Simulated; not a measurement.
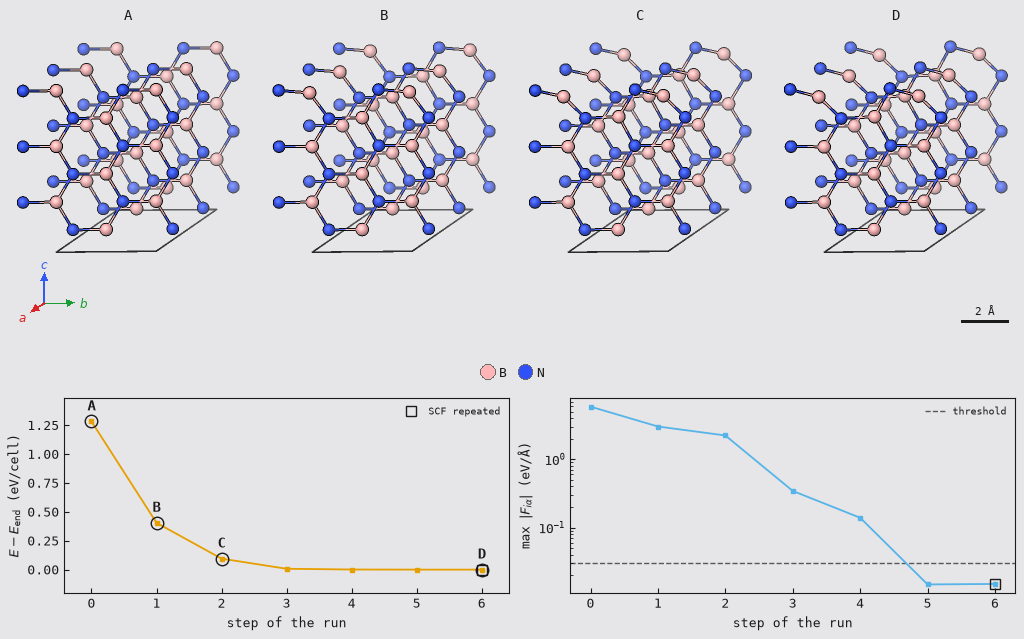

Frames of a constrained relaxation of a slab of composition BN (cut from the R3m phase), marked on the history of the run. The picture is a ball-and-stick view of the 2 × 1 repeat of the cell, outlined in the plane, without the vacuum, seen slightly off an axis.

Case: clean slab, lower half held. The slab is the (1 1 0) face of BN. 6 atoms are held fixed.

These are results of DFT PBEsol, scalar-relativistic, plane waves, PAW, not measurements. (plane-wave cutoff 420 eV; k-point mesh 8 × 7 × 1; occupations gaussian; smearing width 0.05 eV; no spin polarisation; dipole correction; atoms relaxed in a fixed cell; force threshold 0.03 eV/Å; at most 70 steps)

Describe the path.

Answer. The atom that moves furthest is a B atom (0.37 Å at 40° to the normal (−c side)). Largest moves by element: B 0.37 Å, N 0.09 Å. The lattice vectors keep their values. Some distances before and after: B–B 2.504 → 2.117 Å, B–N 1.446 → 1.301 Å, B–N 1.446 → 1.379 Å, B–N 1.446 → 1.486 Å. Among the angles between lasting bonds that change: N–B–N 120.0° → 150.8°, B–N–B 120.0° → 101.7°, B–N–B 120.0° → 104.8°. Over 5 accepted moves (6 points after the start) the energy falls by 1.283 eV per cell of the calculation. Largest force component left free by the constraints: 5.9 eV/Å at the start, 0.015 eV/Å at the end. 1 step only repeated the SCF at the same geometry. Cost: 3.7 min on 1 thread of Intel(R) Xeon(R) Platinum 8375C CPU @ 2.90GHz (Ice Lake), with other jobs on the host, peak memory 0.69 GiB. From step 0 to 1: a B atom moves most (0.17 Å), energy −0.878 eV per cell of the calculation. From step 1 to 2: a B atom moves most (0.20 Å), energy −0.310 eV per cell of the calculation. From step 2 to 6: an N atom moves most (0.07 Å), energy −95.0 meV per cell of the calculation.
